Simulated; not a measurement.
Here is a crystal structure:

```cif
data_structure
_symmetry_space_group_name_H-M 'P 1'
_symmetry_Int_Tables_number 1
_cell_length_a 6.3926
_cell_length_b 6.3926
_cell_length_c 6.3926
_cell_angle_alpha 90.000
_cell_angle_beta 90.000
_cell_angle_gamma 90.000
_cell_volume 261.24
loop_
_atom_site_label
_atom_site_type_symbol
_atom_site_fract_x
_atom_site_fract_y
_atom_site_fract_z
_atom_site_occupancy
Hg1 Hg 0.00000 0.00000 0.00000 1
Te1 Te 0.25000 0.25000 0.25000 1
Hg2 Hg 0.00000 0.50000 0.50000 1
Te2 Te 0.25000 0.75000 0.75000 1
Hg3 Hg 0.50000 0.00000 0.50000 1
Te3 Te 0.75000 0.25000 0.75000 1
Hg4 Hg 0.50000 0.50000 0.00000 1
Te4 Te 0.75000 0.75000 0.25000 1
```

What would you see if this were drawn?

Answer. Formula: HgTe. The structure has F-43m (No. 216) symmetry and a face-centred cubic lattice. It adopts the structure known as zinc blende (sphalerite type). Atoms per cell: 8 (4 Hg, 4 Te). The polyhedra are HgTe4 tetrahedra; they share corners. Hg is coordinated by four Te in a tetrahedral arrangement at 2.77 Å. Te is surrounded by four Hg in a tetrahedral arrangement at 2.77 Å. The bonds build a three-dimensional framework.

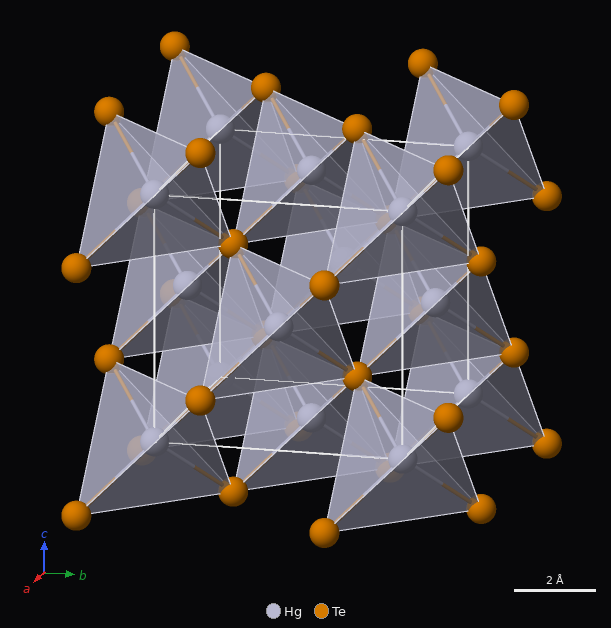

Drawn in the polyhedral manner and seen slightly off an axis. The conventional unit cell is drawn as a box. Some atoms of the next cells are drawn as well.

The structure comes from a structure as deposited in the Crystallography Open Database. It was relaxed with the program, DFT LDA, scalar-relativistic, plane waves, PAW under a constraint or pressure on the cell, so some stress remains.

The LDA cell relaxation behind this (2 atoms in its input) took 85 s on one thread of Intel Xeon Platinum 8259CL (Skylake/Cascade Lake), with a peak memory of 0.48 GiB. Launch command: `dft run input.yaml --threads 1 --pin off --max-ram 3072MiB --backend cpu --events-out ev --progress --plain --runs-dir out`. The host was shared, so the time is rough. The program was a development build.
